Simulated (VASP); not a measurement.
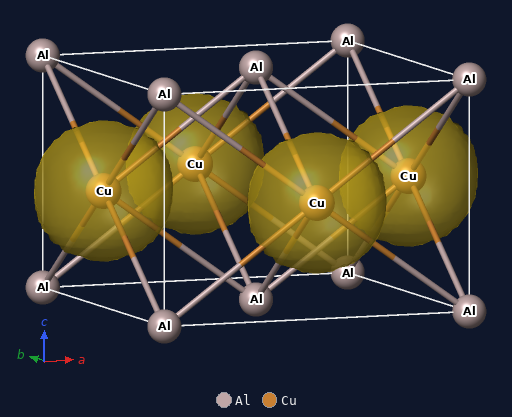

*AlCu. Isosurface of the valence charge density (pseudo) at 0.5 e/Å³ (yellow), seen slightly off an axis. Sticks mark near contacts.*

Space group Cmmm; a structure from a database of computed crystals, not necessarily the ambient phase; changed on purpose from its base cell (strain -0.0200 x Voigt [0, 0, 0, 0, 0, 1], atoms carried along); computed pressure about −8 GPa in this cell.

These are results of VASP 6.6.1, Kohn-Sham DFT of a periodic cell, LDA, VASP PAW LDA potentials, recommended, not measurements.

In a PAW calculation such maps are meaningful between the atoms, not at the nuclei.

Q: Which contacts does the surface bridge?

A: At this value the density breaks into separate islands; it holds about 60 % of the electrons treated as valence. It bridges none of the near contacts. It is pinched off along the sampled Al–Cu (2.58 Å) contacts. On the grid the lowest density along these lines, outside the cores, is 0.23 e/Å³ (Al–Cu, 2.58 Å).

Time and hardware: the LDA single point behind this (2 atoms in its input) needed 97 s on one MPI rank of Intel Xeon 6975P-C (Granite Rapids). Command: `mpirun -np 1 vasp_std > vasp.out`. The host was shared, so the time is rough.
